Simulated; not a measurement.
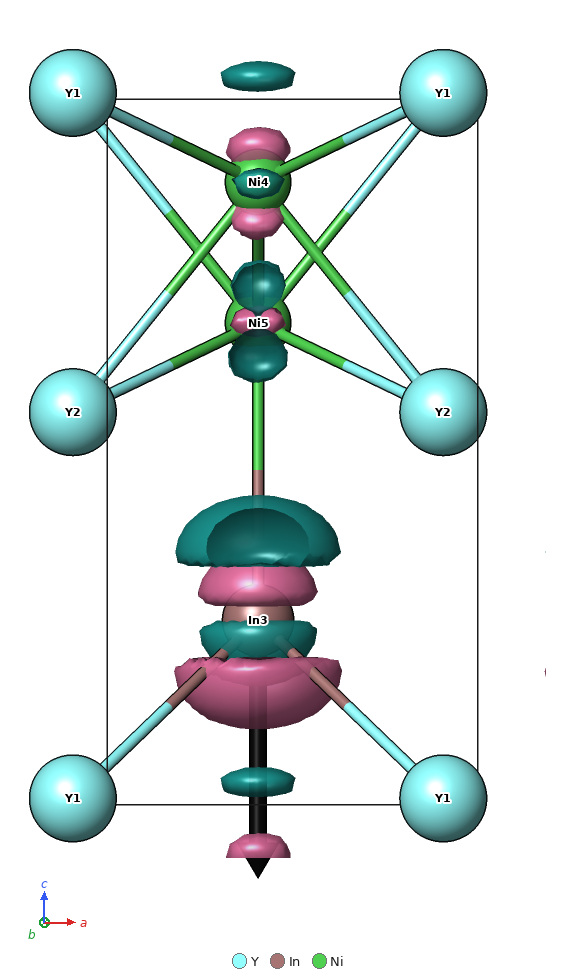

Y2InNi2. In3 was moved by 0.15 Å along [0 −1 −2] in the axes of the cell drawn (arrow, not to scale). Change of the density less the rigid motion of the neutral atom's own density: teal surfaces at +0.01 and pink ones at −0.01 e/Å³, in the cell of the calculation (origin moved) seen along the b axis.

Space group Cmmm; computed without spin polarisation. The cell comes from a database of computed structures, not from a measurement.

All numbers below come from DFT PBE, scalar-relativistic, plane waves, PAW.

Core electrons are frozen (PAW), so the fields are smoothed inside the atomic spheres.

### Describe the electronic response.

About 0.10 e is rearranged in the cell. Outside the cores the largest gain, 0.03 e/Å³, lies 1.0 Å from an indium nucleus, and the largest loss lies at the edge of the masked core of In.

### What restoring force does the calculation give for this move?

The force on it changes by 0.93 eV/Å along the move, against it: a stiffness of about 6.2 eV/Å² for this sublattice shift.

Of two timed runs behind this (inputs of 5 atoms), the shorter needed 75 s of wall time and the longer 91 s, on 2 threads of Arm Neoverse N1. Launch command: `dft run input.yaml --threads 2 --pin off --max-ram 4096MiB --backend cpu --events-out ev --progress --plain --runs-dir out`. The hosts were shared, and the program was a development build.
